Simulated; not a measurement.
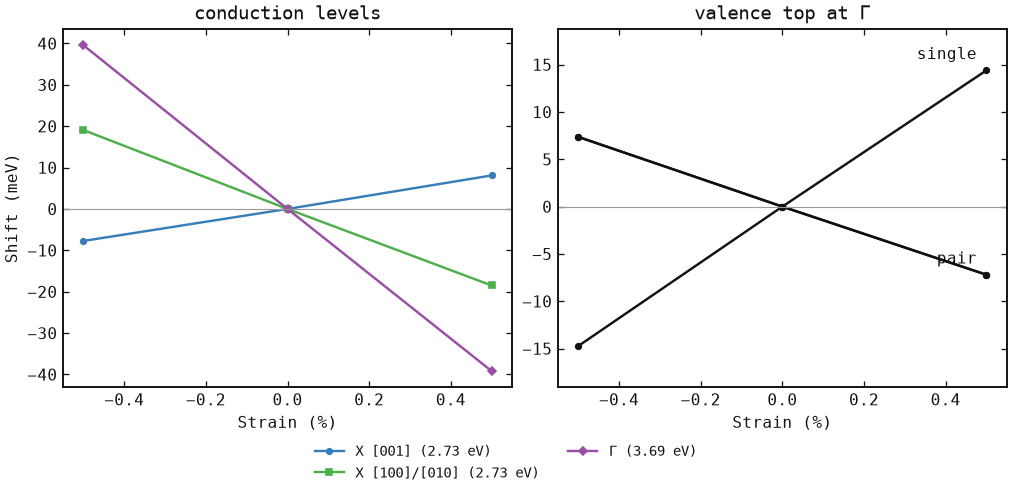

Shifts of the lowest conduction level at the points named, against the centre of the valence top at Γ (unstrained energies in the legend), and the splitting of that top about its centre. Directions are on the cubic axes.

System: rocksalt MgS, space group Fm-3m (No. 225), 2 atoms in the primitive cell, in a cell relaxed beforehand; cubic a = 5.182 Å. Here the cell is stretched along z by ±0.5 %, with x and y held, and the atoms are carried along without relaxing. Computed with an electronic-structure code: PBEsol, built-in PAW set, no spin polarisation, no spin-orbit coupling, 8×8×8 k mesh, 420 eV cutoff, fixed occupations.

### How fast does each conduction level move?

For each 1 % of strain: +16 meV at X [001], −38 meV at X [100]/[010] and −79 meV at Γ.

### What shear deformation potential follows for the X valleys?

For the X valleys E[001] − E[100] = Ξu (εzz − εxx), and the splitting is +53 meV for 1 %, so Ξu = 5.3 eV.

### How does the valence top split?

The threefold valence top splits at 44 meV for each 1 % of strain; under tension the single level lies above the pair. With E(single) − E(pair) = 3b (εzz − εxx), b = +1.46 eV.

The PAW data sets were made with another functional. LDA, GGA and most meta-GGA functionals understate gaps. Spin-orbit coupling, left out here, splits this threefold top even without strain.

Cost: 3 timed runs behind this (inputs of 2 atoms) took 1.2 to 2 s of wall time each, on one thread of Arm Neoverse V1. Launch command: `dft run input.yaml --threads 1 --pin off --max-ram 3072MiB --backend cpu --events-out ev --progress --plain --runs-dir out`. The hosts were shared, and the program was a development build.
